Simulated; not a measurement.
Input file:

```
crystal:
  lattice:
    - [2.9928094142, 2.9928094142, 0.0]
    - [-2.9928094142, 2.9928094142, 0.0]
    - [0.0, 0.0, 5.9856188285]
  atoms:
    - { symbol: Mn, position: [0.0, 0.0, 0.0], spin: 4.6 }
    - { symbol: Mn, position: [0.5, 0.5, 0.5], spin: 4.6 }
    - { symbol: Se, position: [0.5, 0.0, 0.25] }
    - { symbol: Se, position: [0.0, 0.5, 0.75] }
basis:
  ecutwfc: 420
kpoints:
  mp_grid: { grid: [12, 12, 10] }
hamiltonian:
  xc: pbesol
scf:
  occupations: { method: gaussian, width: 0.1 }
output:
  forces: true
  stress: true
  eigenvalues: true
  populations: true
  write_density: true
  write_potential: true
  elf: true
  volumetric_format: npy
magnetization:
  spin_polarized: true
```

Launched as:

```sh
dft run input.yaml --threads 1 --pin off --max-ram 2560MiB --backend cpu --events-out ev --progress --plain --runs-dir out
```

Below, planes, directions and counts refer to the conventional cell (a = 5.99 Å, b = 5.99 Å, c = 5.99 Å, α = 90.00°, β = 90.00°, γ = 90.00°).

Space group F-43m; changed on purpose from its base cell (equal strain along all axes, cell held, atoms relaxed: +3.0 %); computed pressure about −4 GPa in this cell; the SCF solution may not be the lowest one; the program warned that another magnetic order may lie lower; spin-polarised.

These are results of an electronic-structure code, DFT PBEsol, scalar-relativistic, plane waves, PAW, not measurements.

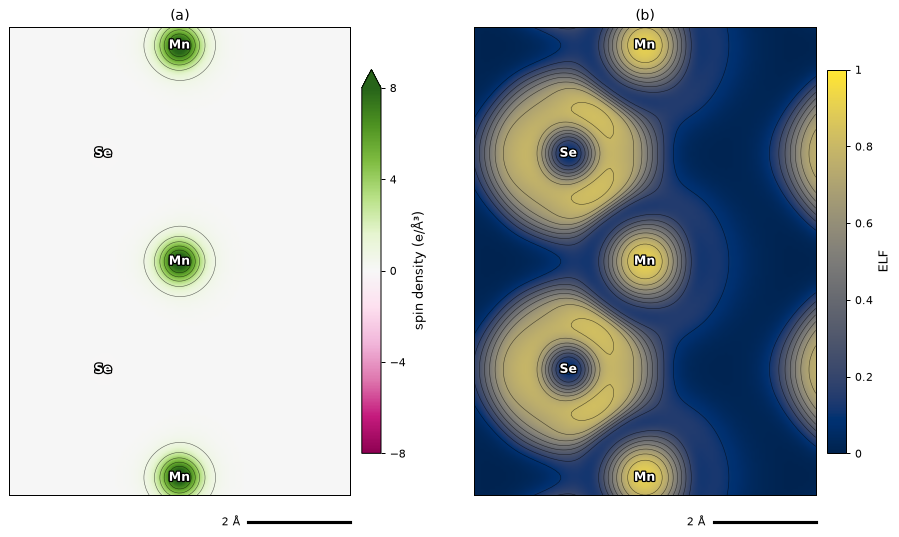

MnSe. (a) magnetisation density (up minus down); (b) electron localisation function on the (101) plane of the conventional cell.

Core electrons are frozen (PAW), and the valence fields are smoothed inside the atomic spheres.

### Interpret the plot.

The plane passes through Mn and Se nuclei.
Mn–Se (2.59 Å): the ELF is about 0.55 at the midpoint.
The features right at Mn lie inside the PAW spheres, where the map follows smoothed inner orbitals and isn't to be read closely.
The largest spin moments sit on Mn: +4.3 μB (×4) in one cell of 8 atoms, with smaller moments on other sites: Se (up to +0.09 μB): parallel moments (a ferromagnetic arrangement) in this solution. The cell of the calculation (4 atoms) carries 10.0 μB of net spin moment.

The PBEsol single point behind this (4 atoms in its input) needed 3.3 min of wall time on one thread of Arm Neoverse V2, with a peak memory of 1.1 GiB. The host was shared, and the program was a development build.
